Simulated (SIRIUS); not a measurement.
# Energy of TaN along an even scaling of the cell

System: TaN (2 atoms in the cell).
Method: Kohn-Sham DFT of a periodic cell, PBEsol, dojo-sr-pbesol-0.4.1-standard, no spin polarisation (SIRIUS 7.12.0).

The 7 runs differ only in the geometry, by an even scaling of the cell at fixed fractional positions. The structure derives from a Materials Project entry.

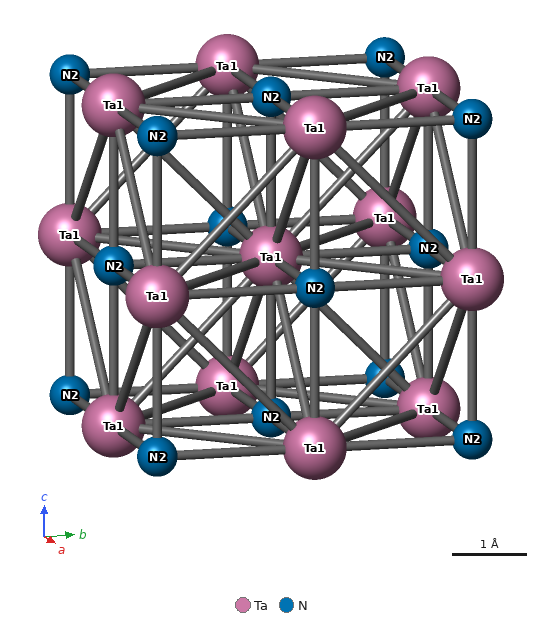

Figure 1. The structure of run 4 (ball-and-stick view of the cell 4 times as large as that of the calculation, set on its symmetry axes, seen slightly off an axis; atoms are numbered from 1 in the order of the input). An atom can appear more than once, as a periodic image.

### Input of run 4
```
{
  "control": {
    "processing_unit": "cpu",
    "verbosity": 2,
    "num_bands_to_print": 16,
    "print_forces": true,
    "print_stress": true
  },
  "parameters": {
    "electronic_structure_method": "pseudopotential",
    "xc_functionals": ["XC_GGA_X_PBE_SOL", "XC_GGA_C_PBE_SOL"],
    "gk_cutoff": 9.2,
    "pw_cutoff": 18.4,
    "ngridk": [10, 10, 10],
    "shiftk": [0, 0, 0],
    "smearing": "fermi_dirac",
    "smearing_width": 0.0018374661,
    "num_bands": 16,
    "num_mag_dims": 0,
    "num_dft_iter": 100,
    "energy_tol": 1e-08,
    "density_tol": 1e-06
  },
  "iterative_solver": {
    "type": "davidson",
    "min_tolerance": 1e-10
  },
  "mixer": {
    "type": "anderson",
    "beta": 0.7,
    "max_history": 8
  },
  "settings": {
    "tol_ne": 1e-10,
    "pseudo_grid_cutoff": 6.5
  },
  "unit_cell": {
    "lattice_vectors": [
      [0.0, 4.178794843086, 4.178794843086],
      [4.178794843086, 0.0, 4.178794843086],
      [4.178794843086, 4.178794843086, 0.0]
    ],
    "atom_coordinate_units": "lattice",
    "atom_types": ["Ta", "N"],
    "atom_files": {
      "N": "N.json",
      "Ta": "Ta.json"
    },
    "atoms": {
      "Ta": [
        [0.5, 0.5, 0.5]
      ],
      "N": [
        [0.0, 0.0, 0.0]
      ]
    }
  }
}
```

Command:
```bash
upf_to_json N.upf
upf_to_json Ta.upf
OMP_NUM_THREADS=1 sirius.scf --input=sirius.json --output=out.json --task=0
```

Lattice vectors (Å) and fractional positions of run 4:
```
   0.000000    2.211323    2.211323
   2.211323    0.000000    2.211323
   2.211323    2.211323    0.000000
Ta  0.500000  0.500000  0.500000
N   0.000000  0.000000  0.000000
```

Run 3 has the same physical settings and fractional positions; its lattice vectors (Å) are:
```
   0.000000    2.196481    2.196481
   2.196481    0.000000    2.196481
   2.196481    2.196481    0.000000
```

### Results, with one run withheld

```csv
run,volume per atom (Å³),"free energy per atom, from the lowest run given (meV)",pressure (GPa)
1,10.164,8.82,10.64
2,10.381,0.00,2.56
3,10.597,?,?
4,10.813,12.23,−11.13
5,11.030,31.21,−16.91
6,11.246,57.57,−22.07
7,11.462,90.51,−26.68
```

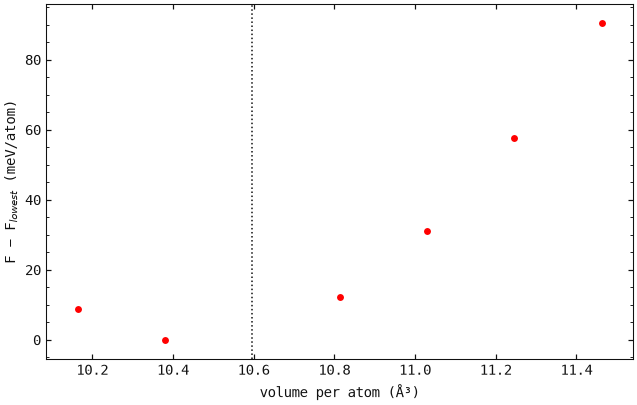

Figure 2. Free energy per atom of the runs given; the dotted line marks run 3.

What should run 3 give?

A cubic polynomial in V^(−2/3) (the Birch–Murnaghan form), fitted to the 6 runs given, misses them by at most 0.02 meV per atom. With x = V^(−2/3) − 0.20425 Å⁻², it reads F = 13.642 − 5789.9 x + 5.8751e+05 x² + 4.4174e+05 x³ (meV per atom). At run 3 it gives 1.52 meV per atom, and the run itself gives 1.50. The slope of the fit gives a pressure −dF/dV of −4.65 GPa there, and the run prints −4.67 GPa. The fit has its minimum at 10.455 Å³ per atom, where V d²F/dV² gives 354 GPa: the bulk modulus at this level, since symmetry fixes the shape and the positions.

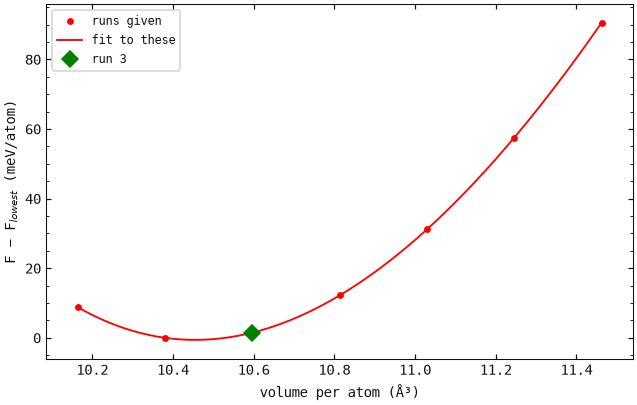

Figure 3. The fit and the withheld run.

### Some lines of the output (run 3)
```
[...]
[find] Free energy (E-TS)             :     -75.49561429 (Ha),    -150.99122859 (Ry)
[find] Efermi                         :       0.78938088
[find] Total energy                   :     -75.49540510 (Ha),    -150.99081020 (Ry)
[find] Free energy (E-TS)             :     -75.49561436 (Ha),    -150.99122872 (Ry)
[find] Efermi                         :       0.78934824
[find] Total energy                   :     -75.49540501 (Ha),    -150.99081002 (Ry)
[find] Free energy (E-TS)             :     -75.49561437 (Ha),    -150.99122874 (Ry)
[find] Efermi                         :       0.78933175
[find] Total energy                   :     -75.49540491 (Ha),    -150.99080981 (Ry)
[find] Efermi                         :       0.78933135
[find] Total energy                   :     -75.49540495 (Ha),    -150.99080991 (Ry)
[find] Efermi                         :       0.78933052
[find] Efermi                         :       0.78933041
[find] Efermi                         :       0.78933048
```

Notes: Spin–orbit coupling is left out, which matters for Ta.

Timing: 7 timed runs behind this (PBEsol single point; inputs of 2 atoms) needed 18 to 24 s of wall time each (median 22 s), on one thread of Intel Xeon 6975P-C (Granite Rapids). The hosts were shared with other jobs.
